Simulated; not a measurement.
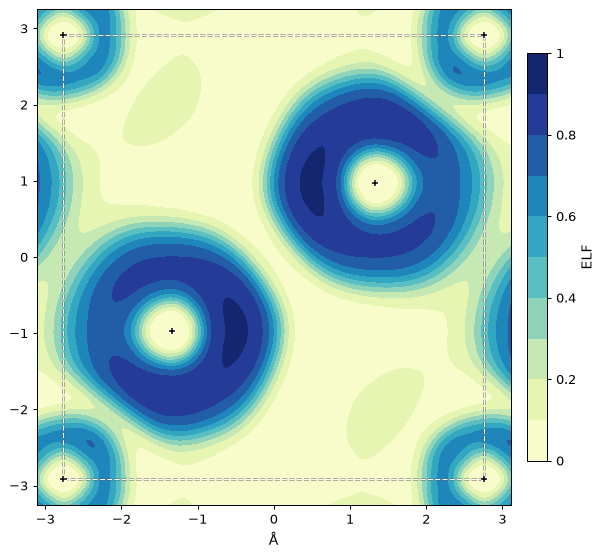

The ELF on a plane through atoms (crosses mark nuclei in the plane).

The calculation used DFT PBE+D3(BJ), scalar-relativistic, plane waves, PAW.

Candidates:
A. TiS$_{2}$, a = 3.36 Å, b = 3.36 Å, c = 5.52 Å, α = 90.00°, β = 90.00°, γ = 120.00°. Space group P-3m1; a generated structure, not necessarily the stable one; computed without spin polarisation.
B. HC$_{8}$ (slab), a = 2.52 Å, b = 2.52 Å, c = 24.81 Å, α = 90.00°, β = 90.00°, γ = 120.00°. Relaxed with some atoms held in place (force components of up to 1.0 eV/Å remain on those); computed without spin polarisation.

> Which candidate gave the map?

Candidate A: TiS$_{2}$ on the (110) plane of the conventional cell, which holds Ti and S. Ti–S (2.41 Å): the ELF peaks at about 0.85 in the valence shell of S, 0.8 Å from its nucleus, and is about 0.50 at the midpoint.

Of two timed runs behind this (inputs of 3 to 9 atoms), the shorter took 8.8 s of wall time and the longer 65 s, on 1 to 2 threads of Intel Xeon at 2.7 GHz. Among them: PBE+D3(BJ) relaxation, 65 s on one thread. The hosts were shared, and the program was a development build.
